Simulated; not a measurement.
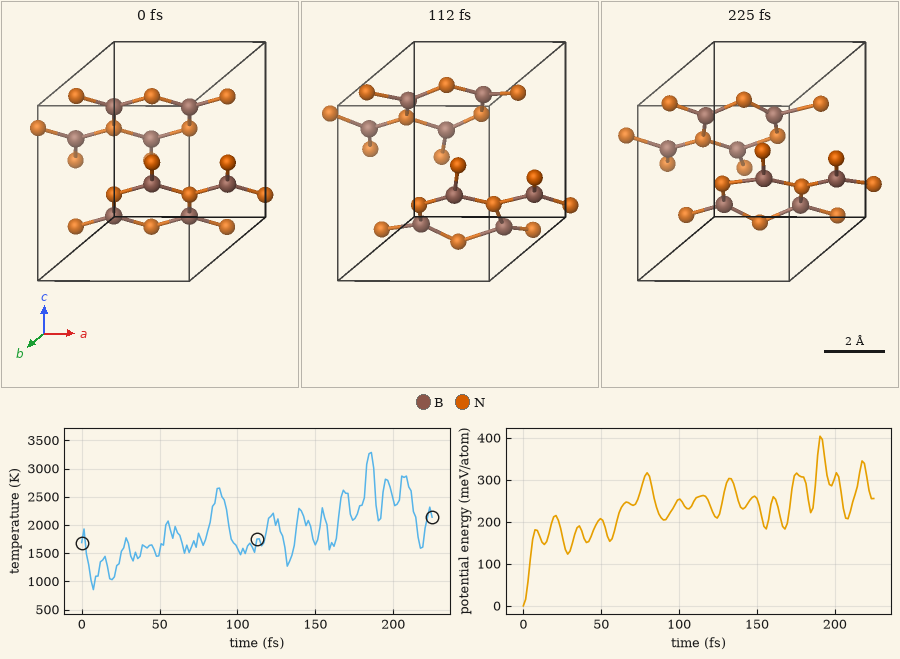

A Born-Oppenheimer molecular dynamics run of a 16-atom cell of BN (set up in P6_3/mmc), 225 fs long. Frames and the history of the run. The picture is a ball-and-stick view of the simulation cell, seen from a free direction. Bonds to atoms that aren't drawn are left out.

The calculation used an electronic-structure code, DFT PBE+D3(BJ), scalar-relativistic, plane waves, PAW. Run with plane-wave cutoff 420 eV; k-point mesh 3 × 3 × 2; Fermi-Dirac smearing 0.155 eV; volume 1.06 times that of the reference cell; Langevin thermostat (NVT); set temperature 1800 K; time step 1.5 fs; friction 0.02 per fs.

**What do the frames and curves show?**

In the second half of the run the atoms are, in the root-mean-square, this far from where they began (common drift taken out): N 0.44 Å, B 0.43 Å. Against the typical shortest distance between atoms in the first frame, about 1.5 Å these are wide excursions, but the first-neighbour bonds of the start all hold: the network flexes, or its layers or units shift against each other, without breaking. The mean temperature in the second half is 2167 K (standard deviation 440 K). The potential energy in the second half lies on average 264 meV per atom above the first frame. The mean pressure there is −5.9 GPa.

The PBE+D3(BJ) dynamics run behind this (16 atoms in its input) needed 1.8 min on 4 threads (processor not recorded). Launch command: `dft run input.yaml --threads 4 --pin off --max-ram 5120MiB --backend cpu --events-out ev --progress --plain --runs-dir out`. The program was a development build.
